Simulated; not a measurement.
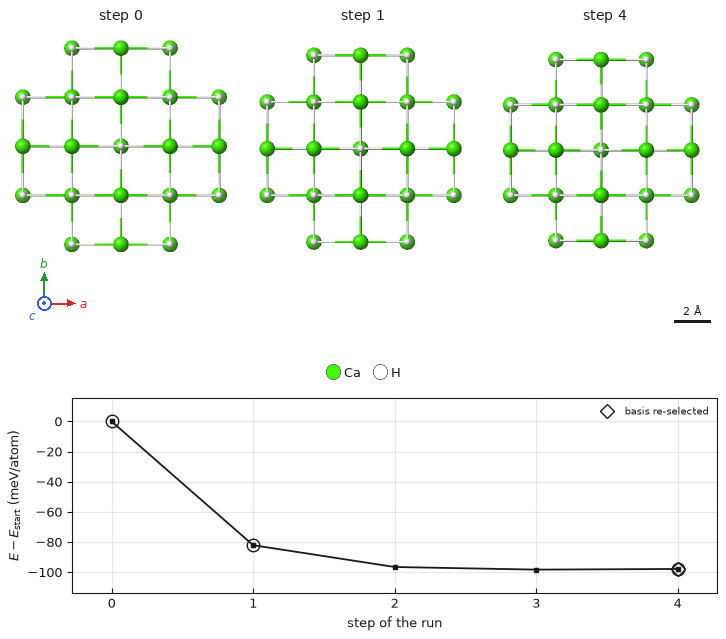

Frames of a relaxation of crystalline CaH (set up in Fm-3m) (coarse preliminary run), marked on the history of the run. The picture is a ball-and-stick view of the conventional cell (4 times the calculation's cell), seen along the c axis. Lengths and directions refer to the drawn axes.

Case: 1 H put on empty site 1 of 1 host cells, relaxed.

Computed with an electronic-structure code, DFT r2SCAN, scalar-relativistic, plane waves, PAW.

Input file:
```yaml
crystal:
  lattice:
    - [0.0, 2.784056103, 2.784056103]
    - [2.784056103, 0.0, 2.784056103]
    - [2.784056103, 2.784056103, 0.0]
  atoms:
    - { symbol: Ca, position: [0.0, 0.0, 0.0] }
    - { symbol: H, position: [0.5, 0.5, 0.5] }
basis:
  ecutwfc: 500
kpoints:
  mp_grid: { grid: [6, 6, 6] }
hamiltonian:
  xc: r2scan
scf:
  occupations: { method: gaussian, width: 0.1 }
output:
  forces: true
  stress: true
  eigenvalues: true
relax:
  adjacent_minimum: "off"
  f_tol: 0.0325
  max_steps: 70
  cell: { stress_tol: 0.24 }
```

Run as
```bash
dft run input.yaml --threads 2 --pin off --max-ram 5120MiB --backend cpu --events-out ev --progress --plain --runs-dir out
```

**What happens along the run?**

The energy falls by 97.8 meV per atom in 3 accepted moves (4 points after the start). All forces vanish by symmetry, so only the cell relaxes. The pressure goes from −5.57 to −0.13 GPa. The SCF was repeated once at an unchanged geometry on a basis and grid sized afresh for the cell, which shifted the energy by 0.4 meV per atom at most. No atom moves by more than 0.005 Å relative to the cell. Cell: a = b = c 5.568 → 5.133 Å (−7.8 %). Volume −21.6 %. Some distances before and after: Ca1–H2 2.784 → 2.567 Å. The space group stays Fm-3m (No. 225). Energy changes below include the shifts from bases selected anew. From step 0 to 1: volume −13.9 %, energy −82.0 meV per atom. From step 1 to 4: volume −9.0 %, energy −15.8 meV per atom.

| step | E − E(0), meV/atom | pressure, GPa | volume, Å³/atom | note |
| --- | --- | --- | --- | --- |
| 0 | 0.00 | -5.57 | 21.579 |  |
| 1 | -82.04 | -2.79 | 18.575 |  |
| 2 | -96.49 | 1.14 | 16.314 |  |
| 3 | -98.24 | -0.11 | 16.910 |  |
| 4 | -97.80 | -0.13 | 16.910 | same geometry, new basis |

Cost: the r2SCAN cell relaxation behind this (2 atoms in its input) took 3.6 s of wall time on 2 threads of Intel Xeon at 2.6 GHz (Ice Lake), with a peak memory of 0.46 GiB. The machine was shared, so the time is rough. The program was a development build.
